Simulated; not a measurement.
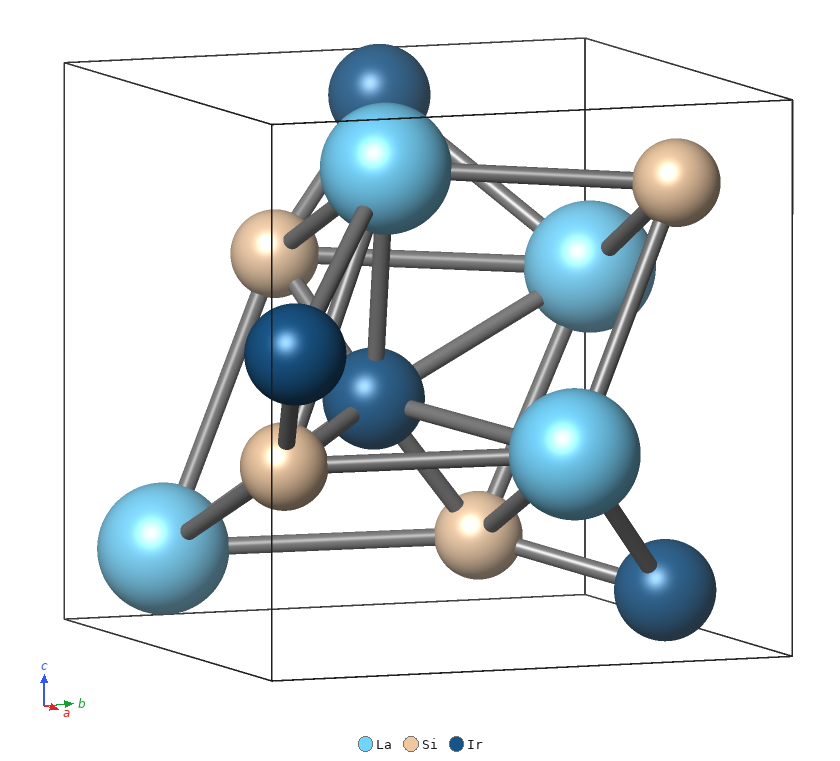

Ball-and-stick drawing of the structure, looking slightly off an axis. The frame is the conventional unit cell; atoms at its boundary are shown with their periodic copies.

LaSiIr, space group P2_13 (No. 198), a = 6.430 Å, b = 6.430 Å, c = 6.430 Å, α = 90.00°, β = 90.00°, γ = 90.00°. It goes back to a structure as deposited in the Crystallography Open Database. Earlier steps of the study may have refined or changed the cell and positions. It was run through an electronic-structure code as a DFT input.

This one geometry was computed with an electronic-structure code (DFT, plane waves, PAW) at four levels of theory: PBEsol, LDA, r2SCAN and PBE with spin-orbit coupling.

Which level gives the highest pressure at this volume, and what does that say about its equilibrium volume?

Highest: PBE with spin-orbit coupling (-0.1 GPa), which points to the largest equilibrium volume. Lowest, with the smallest volume: LDA (-6.3 GPa). Levels within 0.5 GPa of each other can't be told apart.

How does the band gap change with the level of theory?

All levels give a metal.

Collect the results in a table.

| level | cutoff (eV) | k-mesh of the run's cell | gap (eV) | pressure (GPa) |
| --- | --- | --- | --- | --- |
| PBEsol | 420 | 4×4×4 | metal | -3.8 |
| LDA | 420 | 4×4×4 | metal | -6.3 |
| r2SCAN | 500 | 4×4×4 | metal | -1.2 |
| PBE with spin-orbit coupling | 420 | 4×4×4 | metal | -0.1 |

Gaps are taken on the k-mesh or band path of each run.

Wall times with 12 atoms in the input: PBEsol single point, 8.7 s; LDA single point, 8.8 s; r2SCAN single point, 18 s; PBE single point with spin-orbit coupling, 2.1 min. They ran on 4 threads of Arm Neoverse V1. Launch command: `dft run input.yaml --threads 4 --pin off --max-ram 8192MiB --backend cpu --events-out ev --progress --plain --runs-dir out`. Each time covers all that its run computed. The hosts were shared with other jobs. The program was a development build.
